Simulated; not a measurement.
Geometry relaxation of Al (part 2 of 3)

Continued. System: Al (8 atoms in the cell). Method: DFT PBE, scalar-relativistic, plane waves, PAW, no spin polarisation; cutoff 420 eV, 1×1×8 k-mesh, Gaussian smearing of 0.05 eV. The structure derives from an entry of the Crystallography Open Database. It belongs to a series of runs on one base structure; here: wire along [1 1 1], 8 atoms a period.

Geometry of the input (Å; fractional positions):
```
13.1000  0.0000  0.0000
0.0000  13.6000  0.0000
0.0000  0.0000  7.0000
Al 0.5945  0.5525  0.0000
Al 0.4685  0.3424  0.3333
Al 0.3426  0.5525  0.6667
Al 0.4685  0.5525  0.3333
Al 0.4055  0.4475  1.0000
Al 0.6574  0.4475  0.3333
Al 0.5315  0.6576  0.6667
Al 0.5315  0.4475  0.6667
```

### The program's output, continued
```
SCF iter   1: F=—  HF=-4293.127311 eV  |F-HF|=—  |Δ(HF+E_count)|=         —  Δρ=7.00e-4  dr2=1.76e-2  ethr=6.93e-5  ⟨swp⟩=2.4  Hψ=756  notcnv=0
preconditioner: auto → Resta (q_TF=auto, 1.439 Å⁻¹)  ε∞=2.1  [insulator: Δε(μ)=0.278 eV  Ē_g=5.116 eV  σ=0.050 eV  W_gap=1.00  n_scr=52 (ndim 8)  ℏωp=5.4 eV  f_vac=0.670  D(μ)=0.00/eV (n_scr^D=0)  ε∞_Penn≈2.1  vacuum switching on, ρ_ref=1.9e-3 e/Å³]
SCF iter   2: F=—  HF=-4293.123119 eV  |F-HF|=—  |Δ(HF+E_count)|=   4.19e-3  Δρ=2.75e-4  dr2=1.70e-3  ethr=6.93e-5  ⟨swp⟩=2.0  Hψ=150  notcnv=0
SCF iter   3: F=—  HF=-4293.122855 eV  |F-HF|=—  |Δ(HF+E_count)|=   2.64e-4  Δρ=1.34e-4  dr2=3.54e-4  ethr=7.09e-6  ⟨swp⟩=2.0  Hψ=156  notcnv=0
SCF iter   4: F=—  HF=-4293.122829 eV  |F-HF|=—  |Δ(HF+E_count)|=   2.60e-5  Δρ=2.00e-5  dr2=1.03e-5  ethr=1.48e-6  ⟨swp⟩=2.2  Hψ=160  notcnv=0
SCF iter   5: F=—  HF=-4293.122845 eV  |F-HF|=—  |Δ(HF+E_count)|=   1.59e-5  Δρ=6.56e-6  dr2=9.18e-7  ethr=4.30e-8  ⟨swp⟩=2.0  Hψ=141  notcnv=0
SCF iter   6: F=—  HF=-4293.122851 eV  |F-HF|=—  |Δ(HF+E_count)|=   5.79e-6  Δρ=1.57e-6  dr2=9.76e-8  ethr=3.82e-9  ⟨swp⟩=2.0  Hψ=148  notcnv=0
SCF iter   7: F=—  HF=-4293.122851 eV  |F-HF|=—  |Δ(HF+E_count)|=   1.44e-8  Δρ=4.64e-7  dr2=5.71e-9  ethr=4.07e-10  ⟨swp⟩=2.0  Hψ=158  notcnv=0
SCF iter   8: F=—  HF=-4293.122851 eV  |F-HF|=—  |Δ(HF+E_count)|=   1.90e-9  Δρ=1.31e-7  dr2=5.11e-10  ethr=2.38e-11  ⟨swp⟩=2.0  Hψ=149  notcnv=0
SCF iter   9: F=-4293.122851 eV  HF=-4293.122851 eV  |F-HF|=1.91e-11  |Δ(HF+E_count)|=  1.63e-10  Δρ=3.28e-8  dr2=1.94e-11  ethr=1.00e-12  ⟨swp⟩=10.0  Hψ=641  notcnv=0
SCF 7 converged in 9 iterations: F = -4293.122851 eV  dr2 = 1.94e-11
relax step   7: F+E_penalty+E_count = -4293.12285071 eV  Δ(F+E_penalty+E_count) = -2.033e-2 eV  max|allowed force component| = 5.062e-2 eV/Å  Δτ_max = 0.0493 Å  P = -0.015 GPa  Ω = 1116.917 Å³  energy of the carried Pulay correction = +4.632e-3 eV  fix = [a, b, alpha, beta, gamma]  reactions: a -0.013, b +0.012 GPa; alpha +0.012, beta -0.007, gamma +0.020 GPa/rad  (9 SCF iters, accepted)
Crystal: 8 atoms, lattice volume = 1113.731 Å³
Basis set: ecut = 420 eV, 21847 PW (Γ), exchange–correlation on 180×192×96 points (8 copies of the dense FFT grid, shifted against one another)
iter 1 solved again at ethr=5.18e-6 eV; its pass at ethr=3.10e-3 eV (dr2=1.24e-3 eV) is discarded
SCF iter   1: F=—  HF=-4293.125590 eV  |F-HF|=—  |Δ(HF+E_count)|=         —  Δρ=2.21e-4  dr2=1.41e-3  ethr=5.18e-6  ⟨swp⟩=2.6  Hψ=743  notcnv=0
preconditioner: auto → Resta (q_TF=auto, 1.439 Å⁻¹)  ε∞=2.1  [insulator: Δε(μ)=0.265 eV  Ē_g=5.123 eV  σ=0.050 eV  W_gap=1.00  n_scr=54 (ndim 8)  ℏωp=5.5 eV  f_vac=0.669  D(μ)=0.01/eV (n_scr^D=0)  ε∞_Penn≈2.1  vacuum switching on, ρ_ref=1.9e-3 e/Å³]
SCF iter   2: F=—  HF=-4293.125287 eV  |F-HF|=—  |Δ(HF+E_count)|=   3.04e-4  Δρ=1.00e-4  dr2=1.76e-4  ethr=5.18e-6  ⟨swp⟩=2.4  Hψ=145  notcnv=0
SCF iter   3: F=—  HF=-4293.125263 eV  |F-HF|=—  |Δ(HF+E_count)|=   2.40e-5  Δρ=4.26e-5  dr2=3.23e-5  ethr=7.32e-7  ⟨swp⟩=2.2  Hψ=154  notcnv=0
SCF iter   4: F=—  HF=-4293.125312 eV  |F-HF|=—  |Δ(HF+E_count)|=   4.90e-5  Δρ=5.51e-6  dr2=1.18e-6  ethr=1.34e-7  ⟨swp⟩=2.2  Hψ=160  notcnv=0
SCF iter   5: F=-4293.125312 eV  HF=-4293.125312 eV  |F-HF|=3.24e-8  |Δ(HF+E_count)|=   3.49e-8  Δρ=2.40e-6  dr2=1.20e-7  ethr=6.67e-10  ⟨swp⟩=18.2  Hψ=881  notcnv=0
SCF 8 converged in 5 iterations: F = -4293.125312 eV  dr2 = 1.20e-7
relax step   8: F+E_penalty+E_count = -4293.12531159 eV  Δ(F+E_penalty+E_count) = -2.461e-3 eV  max|allowed force component| = 1.246e-2 eV/Å  Δτ_max = 0.0235 Å  P = +0.000 GPa  Ω = 1113.731 Å³  energy of the carried Pulay correction = +4.751e-3 eV  fix = [a, b, alpha, beta, gamma]  reactions: a +0.001, b -0.001 GPa; alpha +0.005, beta -0.003, gamma -0.003 GPa/rad  (5 SCF iters, dr2 threshold 1.60e-7 eV, accepted)
Basis set: ecut = 420 eV, 21847 PW (Γ), exchange–correlation on 180×192×90 points (8 copies of the dense FFT grid, shifted against one another)
Initial wavefunctions: pseudopotential atomic-orbital guess (no wavefunctions were taken with the density)
iter 1 solved again at ethr=1.03e-6 eV; its pass at ethr=3.10e-3 eV (dr2=2.47e-4 eV) is discarded
SCF iter   1: F=—  HF=-4293.123353 eV  |F-HF|=—  |Δ(HF+E_count)|=         —  Δρ=1.79e-5  dr2=4.61e-7  ethr=1.03e-6  ⟨swp⟩=4.2  Hψ=1078  notcnv=0
eigensolver tolerance schedule: the retry pair's looser diagonalisation over-reported the residual by 535.33 of it (diagonalisation noise at 0.22 of the residual, at the tolerance the schedule requests for it); recorded, not acted on — ethr = c·dr2/N_el stays at c = 1.0e-1
preconditioner: auto → Resta (q_TF=auto, 1.439 Å⁻¹)  ε∞=2.1  [insulator: Δε(μ)=0.269 eV  Ē_g=5.121 eV  σ=0.050 eV  W_gap=1.00  n_scr=54 (ndim 8)  ℏωp=5.5 eV  f_vac=0.669  D(μ)=0.01/eV (n_scr^D=0)  ε∞_Penn≈2.1  vacuum switching on, ρ_ref=1.9e-3 e/Å³]
SCF iter   2: F=—  HF=-4293.123292 eV  |F-HF|=—  |Δ(HF+E_count)|=   6.16e-5  Δρ=9.19e-6  dr2=1.16e-7  ethr=1.92e-9  ⟨swp⟩=3.0  Hψ=201  notcnv=0
SCF iter   3: F=—  HF=-4293.123294 eV  |F-HF|=—  |Δ(HF+E_count)|=   2.20e-6  Δρ=1.24e-6  dr2=1.57e-8  ethr=4.84e-10  ⟨swp⟩=2.0  Hψ=160  notcnv=0
SCF iter   4: F=—  HF=-4293.123294 eV  |F-HF|=—  |Δ(HF+E_count)|=   3.12e-8  Δρ=2.15e-7  dr2=9.17e-10  ethr=6.52e-11  ⟨swp⟩=2.2  Hψ=157  notcnv=0
SCF iter   5: F=—  HF=-4293.123294 eV  |F-HF|=—  |Δ(HF+E_count)|=  4.07e-10  Δρ=6.87e-8  dr2=1.76e-10  ethr=3.82e-12  ⟨swp⟩=2.2  Hψ=163  notcnv=0
SCF iter   6: F=-4293.123294 eV  HF=-4293.123294 eV  |F-HF|=2.73e-12  |Δ(HF+E_count)|=  1.00e-11  Δρ=2.89e-8  dr2=1.98e-11  ethr=1.00e-12  ⟨swp⟩=9.6  Hψ=635  notcnv=0
SCF 9 converged in 6 iterations: F = -4293.123294 eV  dr2 = 1.98e-11
relax step   9: F+E_penalty+E_count = -4293.12329395 eV  Δ(F+E_penalty+E_count) = +2.018e-3 eV  max|allowed force component| = 1.209e-2 eV/Å  Δτ_max = 0.0000 Å  P = -0.003 GPa  Ω = 1113.731 Å³  fix = [a, b, alpha, beta, gamma]  reactions: a -0.001, b -0.004 GPa; alpha +0.005, beta -0.003, gamma -0.003 GPa/rad  stress off target by 4.14e-3 GPa on what of the cell is left free  SCF on the basis re-selected at this cell (its energy is not comparable with the rows above)  (6 SCF iters)
```

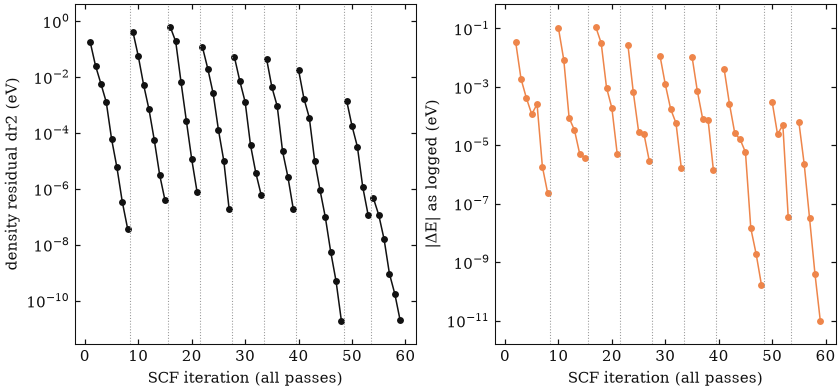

*Convergence of the self-consistent field: density residual dr2 and size of the energy change against the SCF iteration. The dotted lines part the SCF passes of the relaxation: geometry steps, rejected trials and re-solves on a re-selected basis.*

The 9 passes take 5 to 9 iterations each, 59 in all.

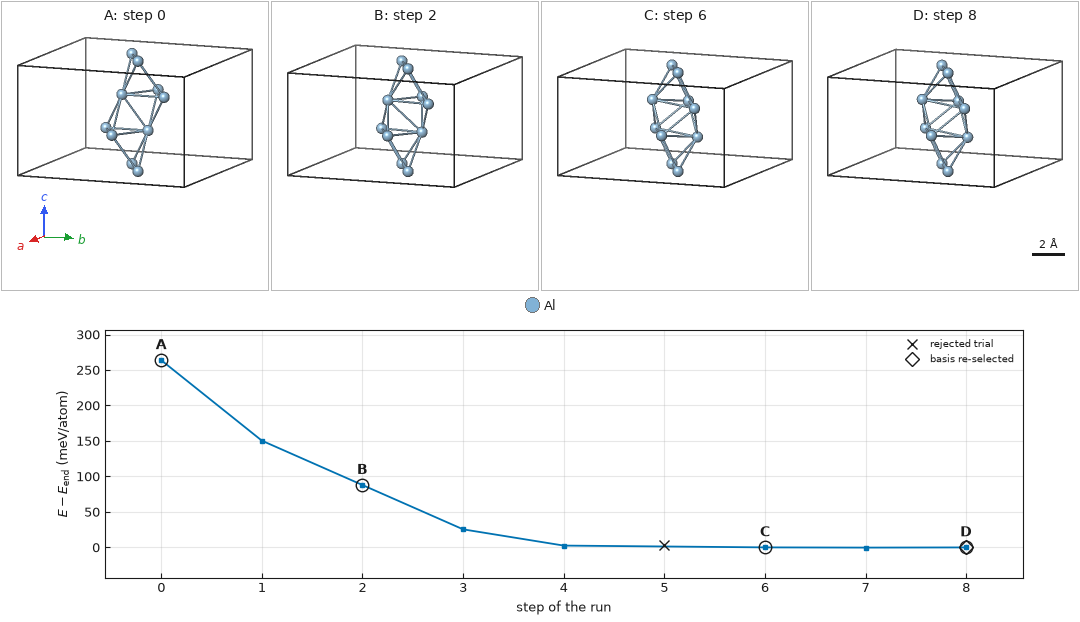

*Frames of the relaxation (ball-and-stick view of the cell of the calculation, with the vacuum cut short, seen slightly off an axis) above the curves, on which the letters mark them (the first geometry is step 0 here and step 1 in the log).*

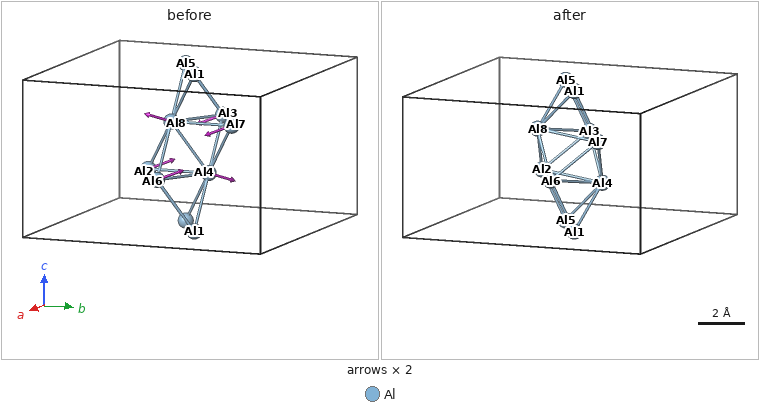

*Before (left) and after (right) the relaxation, at one scale (ball-and-stick view of the cell of the calculation, with the vacuum cut short, seen slightly off an axis). The pink arrows give the displacements (without the part carried along by the change of the cell), magnified 2 times.*

Over 7 geometry steps the energy falls by 264 meV per atom. The largest force component goes from 0.58 to 0.012 eV/Å. The line search rejected the trial step at point 5 (counted from 0) and went back. The largest moves relative to the cell, 0.64 Å, are those of Al2, Al3, Al4, Al6, Al7 and Al8. Along the periodic axis the drawn cell goes c 7.000 → 6.251 Å (−10.7 %). Among the contacts that change: Al2–Al3 4.041 → 2.674 Å, Al4–Al8 2.858 → 3.783 Å, Al1–Al6 2.858 → 2.519 Å, Al2–Al8 2.858 → 2.551 Å. New near contacts form: Al2–Al3 (4.04 → 2.67 Å), Al6–Al7 (4.04 → 2.67 Å). Among the angles that change: Al1–Al4–Al3 180.0° → 140.2°, Al2–Al4–Al3 90.0° → 58.4°, Al4–Al2–Al8 60.0° → 87.8°. A last SCF at the same geometry on a re-selected plane-wave basis shifts the energy by +0.3 meV per atom. (Atoms are counted from 1 in the order of the input.)

```
basis re-selected at this cell: Δ(F+E_penalty+E_count) = +2.018e-3 eV, ΔP = -0.003 GPa vs the last step (what re-selecting the basis moved, of the pressure what is left beyond the Pulay correction that the steps carried, after the strain that the cell walked since its last selection, with what the two solves' SCF thresholds leave and, on support functions, any second-order correction that the steps lacked; it is no measure of the basis error at this ecutwfc). The dense FFT grid was sized anew with the basis: this SCF ran on 90×96×45 points, the steps before it on 90×96×48, so part of this shift can come from that change (see relax.cell in the input reference). This SCF's stress stands 4.14e-3 GPa from its target on what of the cell is left free (relax.cell.stress_tol is 3.00e-2 GPa) and its largest allowed force component is 1.21e-2 eV/Å (relax.f_tol is 2.00e-2 eV/Å): within both
WARN: The output density's exchange-correlation potential varies sharply where the density is thin. Do not read a vacuum level from v_tot or v_xc, or from such a field of the output density. On a cell that repeats whose density bears no net charge and no dipole along the vacuum's axis use v_es (v_loc + v_h of the components); under efield.dipole_correction with no amplitude use v_es + v_field, which holds any external_charges[].barrier, or the levels of the report's work_function block, which leave it out; under a non-zero efield.amplitude the vacuum is tilted and has no level; on a cell that repeats and bears such a dipole with no correction it is tilted too, and efield.dipole_correction with no amplitude gives each side of its ramp a level where efield: is served; in a cell that repeats whose density bears a net charge (total_charge, or a fill off its count) it is curved and has none; of a slab under crystal.periodic whose density bears no net charge use v_es, which has a level on each side, short of where the two are joined; of another it falls or rises all the way out and has none; of a slab beside external_charges read slab_vacuum_level instead, which it has where they leave it neutral. The grid or the basis barely resolves most such structure, and the values can differ between equally converged runs; as a rule a tighter scf.convergence.dr2_threshold does not remove it. Where the density itself ripples (under the LDA too) a higher basis.ecutwfc lessens it. The files hold the spikes' plane waves up to the density's cutoff. Files: v_tot_of_output_density and the like, and their columns of v_z.tsv (output.write_potential); v_xc_of_output_density and the like, and their columns of v_comp_z.tsv (output.write_potential_components). Measured: with its Gaussian average of σ = 0.25 Å subtracted twice, the exchange-correlation potential is over 0.1 eV at 6190 of the grid points where the equally averaged density (valence and model cores) is under 1e-3 e/Å³, and 1.11 eV at the most among them, at an averaged density of 1.1e-5 e/Å³. The input density's (outcome.potential() and, of a run that writes arrays, v_tot and v_xc) is over 0.1 eV, so measured, at 6196 points of its own thin density, 1.11 eV at the most. See output.write_potential in the manual, Limitations
SCF converged after 6 iterations
Free energy (F): -4293.123294 eV
Harris-Foulkes:  -4293.123294 eV  (|F-HF|=2.73e-12)
Internal energy: -4293.123287 eV  (E = F + TS)
E sigma→0 (E₀):  -4293.123290 eV
Entropy (-TS):   -0.000007 eV (-0.001 meV/atom)
Fermi energy:    -2.701059 eV
--- Per-component energies (eV) ---
  E_band       = -145.548252
  E_kinetic    = 161.603366
  E_local      = -1678.541148  (includes V_loc(G=0)·N_el)
  E_nonlocal   = 88.148374
  E_hartree    = 762.783221
  E_xc         = -303.810777
  E_vxc        = -212.374858  (∫ρ·V_xc dr)
  E_paw        = -3739.294806  (= ΣΔE_a)
  E_vpaw       = -29.950423  (= ΣTr[D̂ρ^β])
  E_aug_tail   = -0.000016  (compensation charges beyond the density's cutoff)
  E_ewald      = 415.988498
  E_smearing   = -0.000007  (= −TS)
  E_closure    = -0.000000  (closes the sum)
  Σ components = -4293.123294   (vs F -4293.123294, Δ=0.00e0)
--- Forces (eV/Å), atoms counted from 1 ---
  atom   1  Al     0.00986945     0.00552717    -0.00000727
  atom   2  Al     0.00091497     0.00047684     0.00065140
  atom   3  Al     0.00055339     0.00059683    -0.00074215
  atom   4  Al     0.00487245    -0.00867543    -0.01209271
  atom   5  Al    -0.00986945    -0.00552717     0.00000727
  atom   6  Al    -0.00055339    -0.00059683     0.00074215
  atom   7  Al    -0.00091497    -0.00047684    -0.00065140
  atom   8  Al    -0.00487245     0.00867543     0.01209271
  max |Σ_I F_I| component: 0.00e0 eV/Å
--- Stress (GPa, compression-positive) ---
       -0.001012       0.003488       0.002807
        0.003488      -0.003647      -0.004664
        0.002807      -0.004664      -0.004142
  P = ⅓ Tr σ = -0.0029 GPa (-0.029 kbar)
--- Band table (eV; the first three rows and the last of 5) ---
  k-point 0: bands = ["-11.4205", "-8.5389", "-7.9252", "-7.6798", "-7.6490", "-5.3516", "-4.8983", "-4.8144", "-4.3638", "-3.9738", "-3.7574", "-3.3622", "-1.8051", "-1.7497", "-1.3093", "-0.9064", "-0.8649", "-0.7910", "-0.0851", "-0.0354"]
  k-point 1: bands = ["-11.3675", "-8.5206", "-8.4833", "-7.8372", "-6.7655", "-5.8468", "-4.9847", "-4.6528", "-4.1795", "-3.9192", "-3.8437", "-2.8865", "-1.9944", "-1.9778", "-1.3448", "-0.8888", "-0.8523", "-0.8347", "0.0471", "0.3297"]
```

Run time: the PBE cell relaxation behind this (8 atoms in its input) took 32 s (wall time) on 4 threads of Arm Neoverse V2, with a peak memory of 1.3 GiB. Launch command: `dft run input.yaml --threads 4 --pin off --max-ram 11264MiB --backend cpu --events-out ev --progress --plain --runs-dir out`. The host was shared, so the time is rough. The program was a development build.
